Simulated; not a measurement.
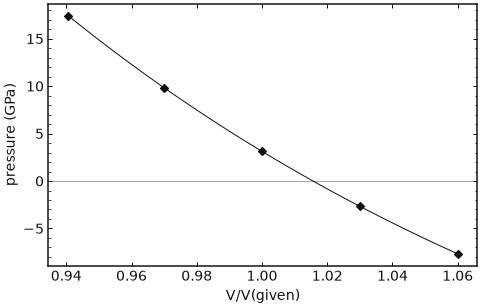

The picture above shows the pressure against V/V(given).

Computed with an electronic-structure code: periodic Kohn-Sham DFT of a crystal at fixed atoms, scaled to the stated factor times the given cell; pressure positive in compression, energy less spherical unpolarised free atoms. Level: PBE.

For which of these solids was it computed?
A. Cs, Im-3m (No. 229), 110.4 Å³/atom
B. Ta, Im-3m (No. 229), 18.0 Å³/atom
C. Sc, Fm-3m (No. 225), 23.4 Å³/atom
D. InTe, Fm-3m (No. 225), 24.0 Å³/atom

B, Ta: pressure from −7.7 GPa to 17.4 GPa. The others give: Sc, pressure from 0.158 GPa to 6.270 GPa; Cs, pressure from −0.006 GPa to 0.282 GPa; InTe, pressure from 13.1 GPa to 28.4 GPa.

For Cs, limits of the calculation: no spin-orbit coupling on heavy atoms.

For InTe, limits of the calculation: no spin-orbit coupling on heavy atoms; the volumes run don't bracket the minimum of the energy, so any equilibrium value is extrapolated.

For Sc, limits of the calculation: the volumes run don't bracket the minimum of the energy, so any equilibrium value is extrapolated.

For Ta, limits of the calculation: no spin-orbit coupling on heavy atoms.

Cost: 20 timed runs behind this took 1.9 to 16 s of wall time each (median 2.9 s), on one thread of Intel Xeon Platinum 8375C (Ice Lake), where recorded. Some hosts were shared, and the program was a development build.
